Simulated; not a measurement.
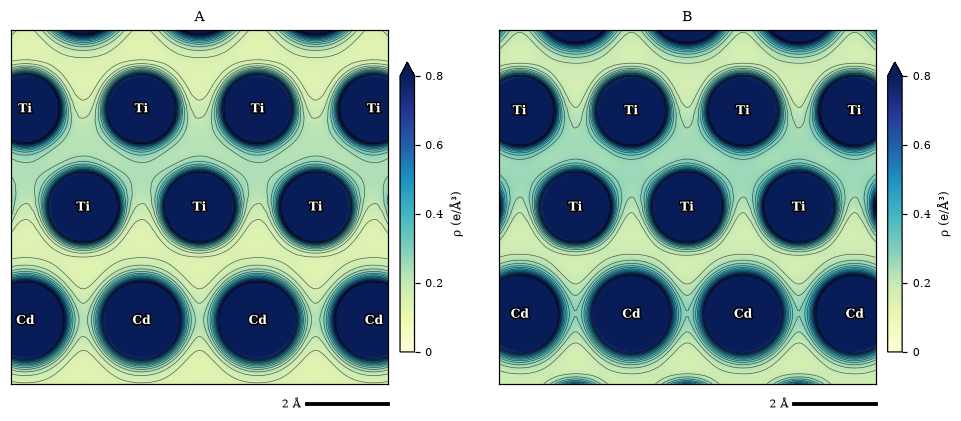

Ti2Cd. The valence charge density (pseudo) of two cells that differ in size and shape, on the (110) plane of each (indices in the axes of the calculation cell), at one length scale and on one colour scale: A has 18.5 Å³ an atom and B 16.3.

Computed with DFT PBE, scalar-relativistic, plane waves, PAW.

In a PAW calculation such maps are meaningful between the atoms, not at the nuclei.

### What changes from the larger cell to the smaller?

From the larger cell to the smaller, Ti–Cd goes from 3.14 to 2.98 Å, and the density at its midpoint from 0.16 to 0.2 e/Å³; Cd–Cd goes from 2.86 to 2.75 Å, and the density at its midpoint from 0.23 to 0.28 e/Å³; Ti–Ti goes from 2.82 to 2.75 Å, and the density at its midpoint from 0.22 to 0.25 e/Å³; the pressure goes from 0.0 to 15 GPa.

Wall time of the runs with 3 atoms in the input: PBE fixed-volume relaxation, 1.8 min; PBE cell relaxation, 2.9 min. They ran on one thread of Intel Xeon 6975P-C (Granite Rapids). This isn't a like-for-like benchmark. The hosts were shared, and the program was a development build.
